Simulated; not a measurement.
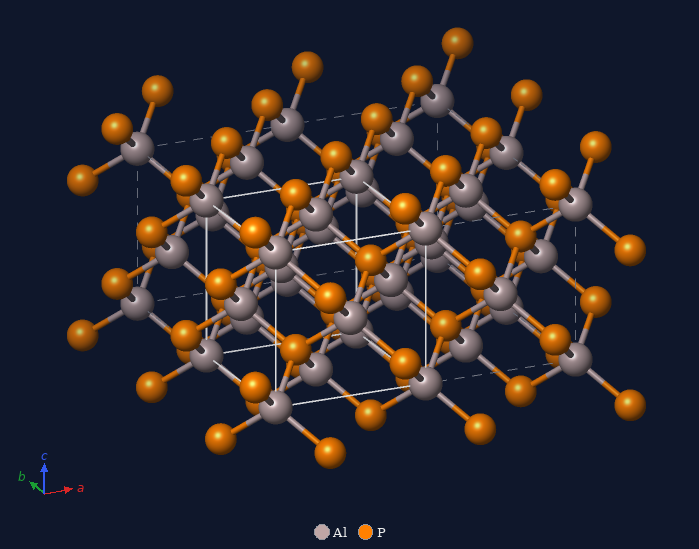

Drawn in the ball-and-stick manner and seen from a general direction. The conventional unit cell (solid box) is repeated to 2×2×1 cells. Some neighbours outside the box are added. Cell: a = 5.172 Å, b = 5.172 Å, c = 5.172 Å, α = 90.00°, β = 90.00°, γ = 90.00°.

What structure is drawn here?

Formula: AlP. It belongs to space group F-43m (No. 216) and has a face-centred cubic lattice. In terms of structure types, this is zinc blende (sphalerite type). One cell contains 4 Al, 4 P, 8 atoms in all. Al is coordinated by four P in a tetrahedral arrangement at about 2.2 Å. About every P there are four Al in a tetrahedral arrangement at about 2.2 Å. The bonds build a three-dimensional framework.

The model was built from a structure as deposited in the Crystallography Open Database. It was relaxed with DFT LDA, scalar-relativistic, plane waves, PAW under a constraint or pressure on the cell, so some stress remains.

At this level of theory the cell isn't at rest (compressed, at 18 GPa), so its distances can differ from those at equilibrium, the more so the softer the solid.

The LDA cell relaxation behind this (2 atoms in its input) took 18 s on one thread of Intel Xeon at 2.7 GHz, with a peak memory of 0.32 GiB. Launch command: `dft run input.yaml --threads 1 --pin off --max-ram 3072MiB --backend cpu --events-out ev --progress --plain --runs-dir out`. The host was shared, and the program was a development build.
